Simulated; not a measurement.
# Calculations on SiNi$_{2}$

Part 1: Relaxation

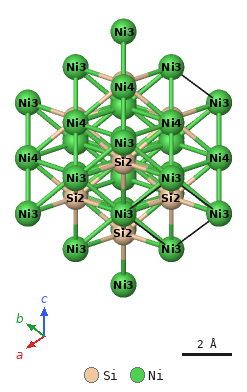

Crystalline SiNi2 (set up in P6_3/mmc), before the relaxation. The picture is a ball-and-stick view of the cell of the calculation, repeated 2 × 2 × 1 with one cell outlined, seen from a free direction.

Case: volume × 1.10, shape and atoms relaxed.

Method: DFT r2SCAN, scalar-relativistic, plane waves, PAW.

The input:
```yaml
crystal:
  lattice:
    - [3.9821062996, 0.0, 0.0]
    - [-1.9910531498, 3.448605216, 0.0]
    - [0.0, 0.0, 5.1174408208]
  atoms:
    - { symbol: Si, position: [0.3333333333, 0.6666666667, 0.75] }
    - { symbol: Si, position: [0.6666666667, 0.3333333333, 0.25] }
    - { symbol: Ni, position: [0.0, 0.0, 0.0] }
    - { symbol: Ni, position: [0.0, 0.0, 0.5] }
    - { symbol: Ni, position: [0.3333333333, 0.6666666667, 0.25] }
    - { symbol: Ni, position: [0.6666666667, 0.3333333333, 0.75] }
basis:
  ecutwfc: 500
kpoints:
  mp_grid: { grid: [12, 12, 8] }
hamiltonian:
  xc: r2scan
scf:
  occupations: { method: gaussian, width: 0.1 }
output:
  forces: true
  stress: true
  eigenvalues: true
relax:
  adjacent_minimum: "off"
  f_tol: 0.01
  max_steps: 30
  cell: { stress_tol: 0.1, fix: [volume] }
```

Launched with:
```bash
dft run input.yaml --threads 2 --pin off --max-ram 5120MiB --backend cpu --events-out ev --progress --plain --runs-dir out
```

> What does the optimiser find from here?

No atom moves by more than 0.005 Å relative to the cell. The drawn cell changes at constant volume: a = b 3.982 → 3.972 Å (−0.3 %), c 5.117 → 5.144 Å (+0.5 %). Near-neighbour distances that change, for instance: Ni3–Ni4 2.559 → 2.572 Å, Si1–Ni5 2.559 → 2.572 Å, Si1–Ni6 2.299 → 2.293 Å. The space group stays P6_3/mmc (No. 194). The energy falls by 0.3 meV per atom in 2 accepted moves (3 points after the start). All forces vanish by symmetry, so only the cell relaxes. The pressure goes from −17.15 to −16.96 GPa. At 1 point the geometry stayed and the basis and grid were re-selected for the new cell (energy shift of less than 0.05 meV per atom at most each time).

History of the run:

```json
{"step": "0", "E − E(0), meV/atom": "0.00", "pressure, GPa": "-17.15", "note": ""}
{"step": "1", "E − E(0), meV/atom": "-0.15", "pressure, GPa": "-17.09", "note": ""}
{"step": "2", "E − E(0), meV/atom": "-0.26", "pressure, GPa": "-16.96", "note": ""}
{"step": "3", "E − E(0), meV/atom": "-0.26", "pressure, GPa": "-16.96", "note": "same geometry, new basis"}
```

Limits of the set-up: an element that often carries a moment was run without spin polarisation.

Part 2: Relaxation

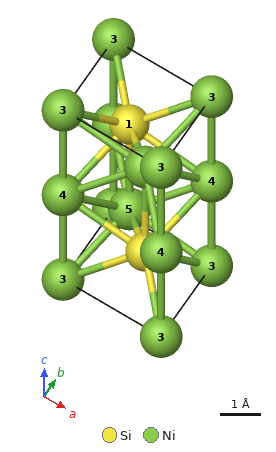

Crystalline SiNi$_{2}$ (set up in P6_3/mmc), before the relaxation. The picture is a ball-and-stick view of the cell of the calculation, seen from a free direction.

The calculation used an electronic-structure code, DFT r2SCAN, scalar-relativistic, plane waves, PAW.

Input
```yaml
crystal:
  lattice:
    - [3.836, 0.0, 0.0]
    - [-1.918, 3.3220734489, 0.0]
    - [0.0, 0.0, 4.948]
  atoms:
    - { symbol: Si, position: [0.3333333333, 0.6666666667, 0.75] }
    - { symbol: Si, position: [0.6666666667, 0.3333333333, 0.25] }
    - { symbol: Ni, position: [0.0, 0.0, 0.0] }
    - { symbol: Ni, position: [0.0, 0.0, 0.5] }
    - { symbol: Ni, position: [0.3333333333, 0.6666666667, 0.25] }
    - { symbol: Ni, position: [0.6666666667, 0.3333333333, 0.75] }
basis:
  ecutwfc: 500
kpoints:
  mp_grid: { grid: [12, 12, 8] }
hamiltonian:
  xc: r2scan
scf:
  occupations: { method: gaussian, width: 0.1 }
output:
  forces: true
  stress: true
  eigenvalues: true
relax:
  adjacent_minimum: "off"
  f_tol: 0.005
  max_steps: 80
  cell: { stress_tol: 0.05 }
```

Run as
```bash
dft run input.yaml --threads 2 --pin off --max-ram 5120MiB --backend cpu --events-out ev --progress --plain --runs-dir out
```

Where does the relaxation end?

The atoms keep their places relative to the cell (all moves are under 0.005 Å). Cell: a = b 3.836 → 3.870 Å (+0.9 %), c 4.948 → 4.927 Å (−0.4 %). Volume +1.3 %. Near-neighbour distances that change, for instance: Si1–Ni6 2.215 → 2.234 Å, Si1–Ni3 2.537 → 2.551 Å, Ni3–Ni5 2.537 → 2.551 Å, Si1–Ni5 2.474 → 2.463 Å. The space group stays P6_3/mmc (No. 194). After 4 accepted moves (5 points after the start) the energy has fallen by 2.7 meV per atom. All forces vanish by symmetry, so only the cell relaxes. Pressure: 3.49 GPa at the start and 0.01 GPa at the end. At 1 point the geometry stayed and the basis and grid were re-selected for the new cell (energy shift of 0.1 meV per atom at most each time).

After the run, drawn alike:

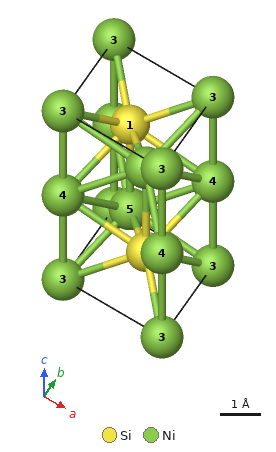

Limits of the set-up: an element that often carries a moment was run without spin polarisation.

Part 3: A change

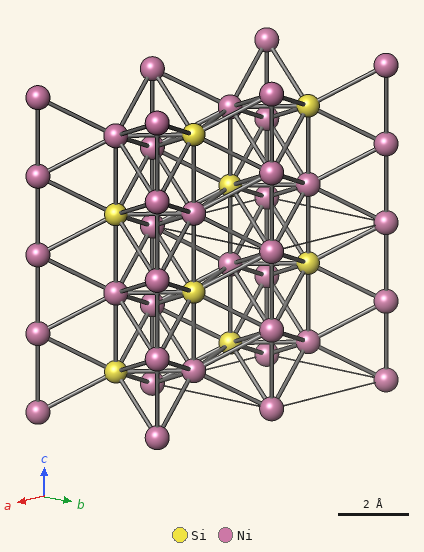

The starting point is crystalline SiNi2 (set up in P6_3/mmc). A ball-and-stick model of the cell of the calculation, repeated 2 × 1 × 2 with one cell outlined, seen from a free direction.

These are results of DFT r2SCAN, scalar-relativistic, plane waves, PAW, not measurements. Set-up: plane-wave cutoff 500 eV; k-point mesh 12 × 12 × 8; occupations gaussian; smearing width 0.1 eV; no spin polarisation.

The variant: The volume is changed by −3.0 %. The cell's shape and the atoms are relaxed at that volume.

Input file:
```yaml
crystal:
  lattice:
    - [3.8304565176, 0.0, 0.0]
    - [-1.9152282588, 3.3172726523, 0.0]
    - [0.0, 0.0, 4.8770420811]
  atoms:
    - { symbol: Si, position: [0.3333333333, 0.6666666667, 0.75] }
    - { symbol: Si, position: [0.6666666667, 0.3333333333, 0.25] }
    - { symbol: Ni, position: [0.0, 0.0, 0.0] }
    - { symbol: Ni, position: [0.0, 0.0, 0.5] }
    - { symbol: Ni, position: [0.3333333333, 0.6666666667, 0.25] }
    - { symbol: Ni, position: [0.6666666667, 0.3333333333, 0.75] }
basis:
  ecutwfc: 500
kpoints:
  mp_grid: { grid: [12, 12, 8] }
hamiltonian:
  xc: r2scan
scf:
  occupations: { method: gaussian, width: 0.1 }
output:
  forces: true
  stress: true
  eigenvalues: true
relax:
  adjacent_minimum: "off"
  f_tol: 0.01
  max_steps: 30
  cell: { stress_tol: 0.1, fix: [volume] }
```

Command:
```bash
dft run input.yaml --threads 2 --pin off --max-ram 5120MiB --backend cpu --events-out ev --progress --plain --runs-dir out
```

> What does the calculation give for the changed structure?

It costs 7.1 meV per atom. The pressure goes from 0.0 to 7.4 GPa. Cell: a = b 3.870 → 3.836 Å (−0.9 %), c 4.927 → 4.864 Å (−1.3 %). Volume −3.0 %. The atoms keep their places relative to the cell (all moves are under 0.005 Å). Among the bonded contacts that change: Ni–Ni 2.463 → 2.432 Å, Ni–Si 2.463 → 2.432 Å, Ni–Si 2.551 → 2.526 Å, Ni–Ni 2.551 → 2.526 Å. The space group stays P6_3/mmc (No. 194).

Limits of the set-up: an element that often carries a moment was run without spin polarisation.

Wall time of the runs with 6 atoms in the input, where recorded: r2SCAN fixed-volume relaxation, 64 s; r2SCAN single point, 86 s; r2SCAN cell relaxation, 96 s. They ran on 2 threads of Arm Neoverse V2. This isn't a like-for-like benchmark. The hosts were shared, and the program was a development build.
